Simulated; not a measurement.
AuBr

```
Au Br
1.0
     6.94047    0.00000    0.00000
     0.00000    6.94047    0.00000
     0.00000    0.00000    9.25263
Au Br
8 8
Direct
  0.00000 0.75000 0.12500
  0.50000 0.25000 0.62500
  0.25000 0.50000 0.37500
  0.75000 0.00000 0.87500
  0.00000 0.25000 0.12500
  0.50000 0.75000 0.62500
  0.25000 0.00000 0.87500
  0.75000 0.50000 0.37500
  0.00000 0.00000 0.30500
  0.50000 0.50000 0.80500
  0.50000 0.00000 0.05500
  0.00000 0.50000 0.55500
  0.50000 0.00000 0.44500
  0.00000 0.50000 0.94500
  0.00000 0.00000 0.69500
  0.50000 0.50000 0.19500
```

Space group I4₁/amd; not relaxed (largest force 0.3 eV/Å).

Computed with an electronic-structure code, DFT, PAW plane waves, r2SCAN.

> What can the converged electron localisation function tell about the bonding?

Au–Br (2.41 Å): the ELF is about 0.40 at the midpoint.

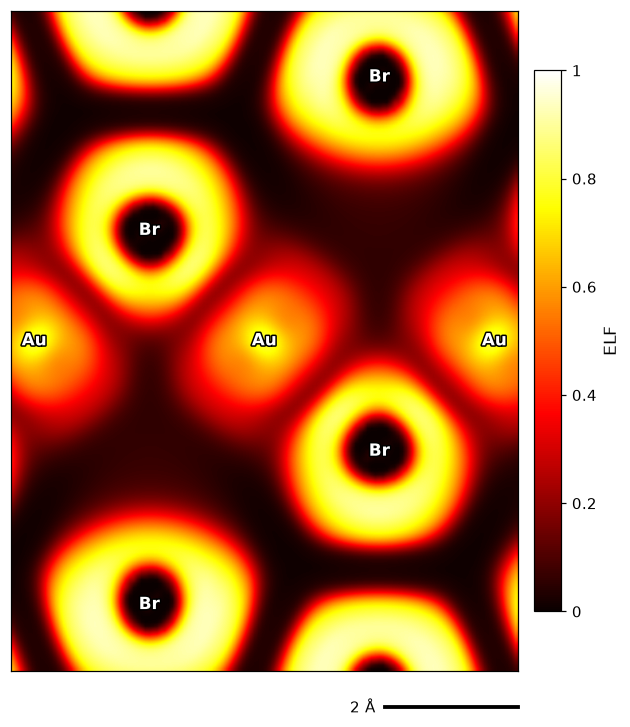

Computed electron localisation function on the (010) plane of the conventional cell. 

The run behind this (8 atoms in its input) needed 2.3 min of wall time on one thread (processor not recorded). The program was a development build.
